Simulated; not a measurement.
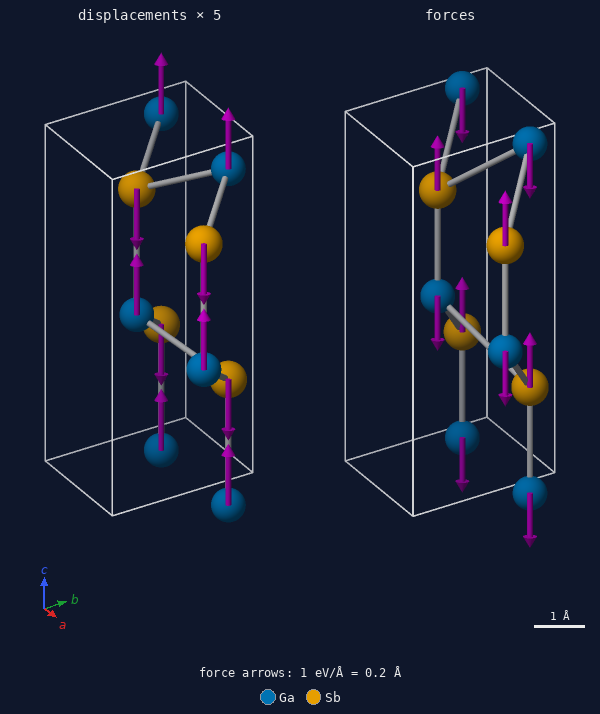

Left: a symmetric starting cell of GaSb, with purple arrows for the displacements applied to it (without the part that the change of the cell carries along). Right: the displaced structure with the computed forces. Besides, the cell is strained by +3.9 % along c and +0.9 % across it (volume +5.8 %). A ball-and-stick model of the cell of the calculation, repeated 2 × 1 × 1 with one cell outlined, seen slightly off an axis.

The calculation used an electronic-structure code, DFT PBEsol, scalar-relativistic, plane waves, PAW. Set-up: plane-wave cutoff 420 eV; k-point mesh 12 × 12 × 6; occupations gaussian; smearing width 0.1 eV; no spin polarisation.

### Where do the forces point?

Atoms are displaced by 0.26 Å relative to the cell. No relaxation follows. The starting cell wasn't computed here and needn't be at equilibrium, so pressure and forces aren't due to the change alone. The pressure is 2.7 GPa (not all of it need come from the change, since the unchanged cell can be under pressure at this level too). The principal stresses (compression positive) are 17.7 GPa along c and −4.8 GPa across it. The largest forces, 5.8 eV/Å, act on Ga and Sb. The forces point straight back along the displacements (cosine −1.00). Among the bonded contacts that change: Ga–Sb 2.656 → 2.249 to 2.908 Å. The space group stays P6_3mc (No. 186).

The PBEsol single point behind this (4 atoms in its input) took 28 s of wall time on one thread (processor not recorded). The program was a development build.
